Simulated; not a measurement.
Given this structure:

```xyz
4
Lattice="3.7343 0.0000 0.0000 0.0000 3.7343 0.0000 0.0000 0.0000 5.4255" Properties=species:S:1:pos:R:3 pbc="T T T"
In    1.8672    1.8672    2.7127
Ga    0.0000    0.0000    0.0000
As    0.0000    1.8672    4.1962
As    1.8672    0.0000    1.2293
```

Say what kind of structure these coordinates give.

Answer. It has the composition InGaAs₂. The atoms follow space group P-4m2 (No. 115); the Bravais lattice is primitive tetragonal. It has 4 atoms to the cell (1 In, 1 Ga, 2 As). Each In atom has four As in a distorted tetrahedral arrangement at 2.38 Å around it. Ga bonds to four As in a tetrahedral arrangement at 2.24 Å. Each As atom has two In and two Ga in a distorted tetrahedral arrangement (2.38 Å to In, 2.24 Å to Ga) around it. The bonds build a three-dimensional framework.

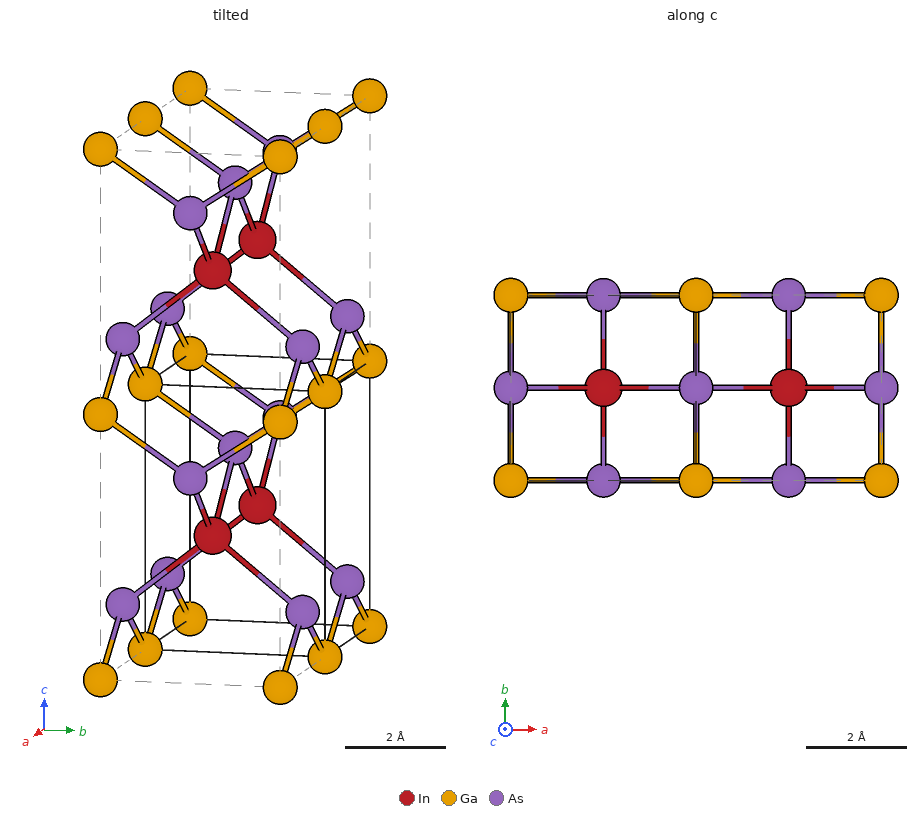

A ball-and-stick rendering, viewed slightly off an axis and along the c axis. Solid lines give the conventional unit cell, repeated here 2×1×2 times. Colours: indium red, gallium orange, arsenic purple.

The structure comes from a structure listed in the Materials Project. It was relaxed with the program, DFT PBE, scalar-relativistic, plane waves, PAW under a constraint or pressure on the cell, so some stress remains.

At this level of theory the cell isn't at rest (compressed, at 40 GPa), so its distances can differ from those at equilibrium, the more so the softer the solid.

The run behind this (4 atoms in its input) took 4.3 min on one thread of Arm Neoverse V1, with a peak memory of 0.57 GiB. Command: `dft run input.yaml --threads 1 --pin off --max-ram 2560MiB --backend cpu --events-out ev --progress --plain --runs-dir out`. The host was shared with other jobs. The program was a development build.
